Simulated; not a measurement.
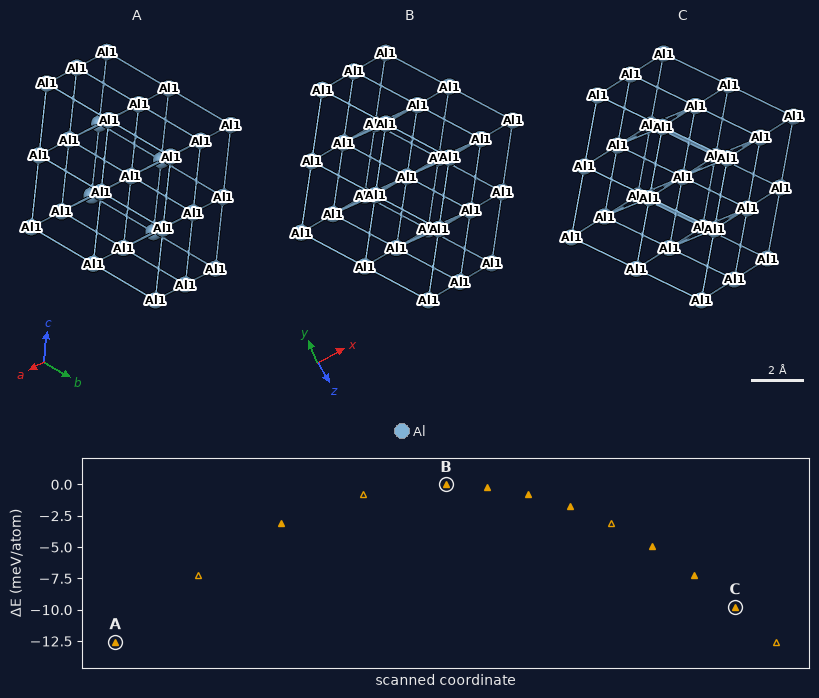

A scan of a crystal of Al (Im-3m) along one coordinate. x, y and z are the Cartesian axes of the input. Hollow markers are points alike by symmetry, not computed again. Style: ball-and-stick. Shown: the cell of the calculation, repeated 2 × 2 × 2 with one cell outlined, slightly off an axis.

Method: DFT PBE, scalar-relativistic, plane waves, PAW. (plane-wave cutoff 420 eV; k-point mesh 26 × 26 × 26; occupations gaussian; smearing width 0.15 eV; no spin polarisation). Energies (free energies at the smearing named) are counted from the relaxed crystal.

### What is being scanned?

The cell is strained along x and oppositely along y, with the atoms kept at their fractional coordinates. In the frames the strain is −0.06 (A), 0.00 (B), 0.0525 (C). The lowest computed point lies at the strain −0.06 and 0.06 (by symmetry) (−12.5 meV/atom). A local maximum lies at 0.00 (0.0 meV/atom). The energy is still falling at the end of the range, so the minimum along this coordinate lies there or beyond. At the ends of the scan the energy is −12.5 meV/atom (−0.06) and −12.5 meV/atom (0.06). The curvature at zero strain, (1/V) d²E/dε², is about -62 GPa; it is C₁₁ + C₂₂ − 2C₁₂ with clamped ions, and its negative sign marks an elastic instability. The distortion takes the space group from Im-3m to Immm. At the strain −0.06 the cell of the drawing goes a 2.802 → 2.805 Å, b 2.802 → 2.805 Å, c 2.802 → 2.805 Å, α 109.5° → 114.4°, β 109.5° → 104.6°, γ 109.5° → 109.6°.

Timing: 9 of the runs behind this (PBE single point) took 3.4 to 23 s of wall time each (median 17 s), on one thread of Intel Xeon Platinum 8259CL (Skylake/Cascade Lake). Launch command: `dft run input.yaml --threads 1 --pin off --max-ram 2560MiB --backend cpu --events-out ev --progress --plain --runs-dir out`. The hosts were shared, and the program was a development build.
